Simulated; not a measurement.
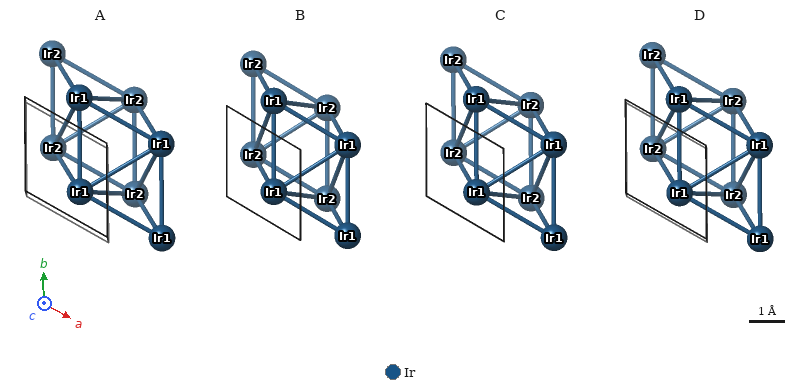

4 geometries from one relaxation of crystalline Ir (set up in P-1), in shuffled order. Style: ball-and-stick. Shown: the cell of the calculation, repeated 2 × 2 × 1 with one cell outlined, along the c axis.

Case: all atoms moved at random, sigma 0.15 Å for each component, cell strained at random, sigma 0.06; relaxed back.

Theory: DFT PBEsol, scalar-relativistic, plane waves, PAW. Set-up: plane-wave cutoff 420 eV; k-point mesh 12 × 12 × 8; occupations gaussian; smearing width 0.15 eV; no spin polarisation; cell and atoms relaxed; force threshold 0.01 eV/Å; at most 80 steps.

Q: Put them in the order of the run, from the start to the converged end.

A: B, C, D, A. They are steps 0, 1, 2, 8, at +1.087 eV per cell of the calculation, +0.330 eV per cell of the calculation, +30.3 meV per cell of the calculation relative to the last. The largest moves relative to the cell, 0.14 Å, are those of Ir1 and Ir2. Ir1 goes roughly along [1 −1 0]. The volume changes by +10.2 %, with a 2.483 → 2.716 Å (+9.4 %), b 2.623 → 2.716 Å (+3.6 %), c 4.598 → 4.417 Å (−3.9 %), α 94.3° → 90.0°, β 86.9° → 90.0°, γ 120.9° → 120.0°. Some distances before and after: Ir1–Ir1 2.483 → 2.716 Å, Ir1–Ir2 2.496 → 2.709 Å, Ir1–Ir1 (another image) 2.520 → 2.716 Å, Ir1–Ir2 (another image) 2.892 → 2.709 Å. The space group (tolerance 0.01 Å) goes from P-1 (No. 2) to P6_3/mmc (No. 194). The energy falls by 1.087 eV per cell of the calculation in 6 accepted moves (8 points after the start). Largest force component: 1.3 eV/Å at the start, under 0.0001 eV/Å at the end. Pressure: 60.19 GPa at the start and 0.03 GPa at the end. The SCF was repeated twice at an unchanged geometry on a basis and grid sized afresh for the cell, which shifted the energy by 3.6 meV per cell of the calculation at most. Cost: 2.6 min on 1 thread of Arm Neoverse V2 (shared host), peak memory 0.54 GiB.
